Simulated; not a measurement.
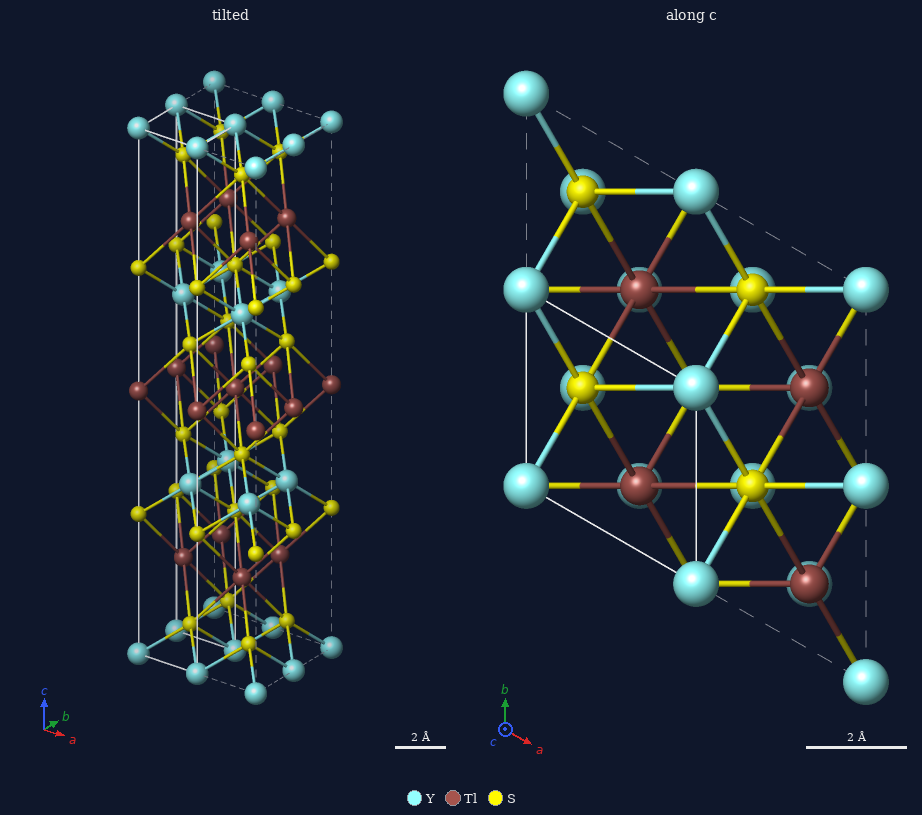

A ball-and-stick picture of a crystal structure, seen slightly off an axis and along the c axis. The conventional unit cell (solid box) is repeated to 2×2×1 cells.

The structure is one of YTlS₂. The lattice is rhombohedral (trigonal R) and the space group R-3m (No. 166). Type of structure: α-NaFeO₂ type. The cell comprises 3 formula units: 3 Y, 3 Tl, 6 S. Y bonds to six S in an octahedral arrangement at about 2.7 Å. Tl sits among six S in a distorted octahedral arrangement at about 3.2 Å. Each S has three Tl and three Y in a distorted octahedral arrangement (about 3.2 Å to Tl, 2.7 Å to Y). The bonds build a three-dimensional framework.

The model was built from a structure listed in the Materials Project. Earlier steps of the study may have refined or changed the cell and positions. The program was used for an electronic-structure calculation on it.

The run behind this (4 atoms in its input, 2 SCF iterations) needed 8.1 s on one thread (processor not recorded). The program was a development build.
